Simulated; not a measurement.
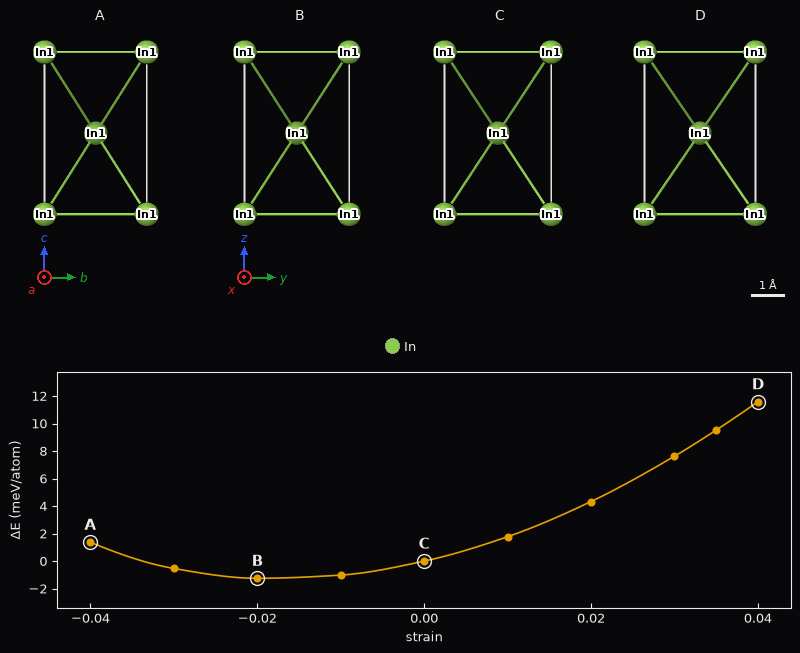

A scan of a crystal of In (I4/mmm): the cell is strained along y alone, with the atoms kept at their fractional coordinates. x, y and z are the Cartesian axes of the input. The lettered frames are marked on the plot. Style: ball-and-stick. Shown: the conventional cell (2 times the calculation's cell), along the a axis. Lengths and directions refer to the drawn axes.

These are results of DFT PBEsol, scalar-relativistic, plane waves, PAW, not measurements. (plane-wave cutoff 420 eV; k-point mesh 20 × 20 × 20; occupations gaussian; smearing width 0.15 eV; no spin polarisation). Energies (free energies at the smearing named) are counted from the cell as listed in its source, which wasn't relaxed.

Question: What does the scan show?

Answer: Of the computed points the lowest is at the strain −0.02, −1.2 meV/atom. At the ends of the scan the energy is 1.4 meV/atom (−0.04) and 11.6 meV/atom (0.04). The unrelaxed reference is under a pressure of −0.9 GPa, which tilts the curve. The distortion takes the space group from I4/mmm to Immm. At the strain −0.04 the cell of the drawing goes b 3.252 → 3.122 Å.

Timing: 10 of the runs behind this (PBEsol single point) took 10 to 17 s of wall time each (median 13 s), on one thread of Intel Xeon Platinum 8488C (Sapphire Rapids). Launch command: `dft run input.yaml --threads 1 --pin off --max-ram 2560MiB --backend cpu --events-out ev --progress --plain --runs-dir out`. The hosts were shared with other jobs. The program was a development build.
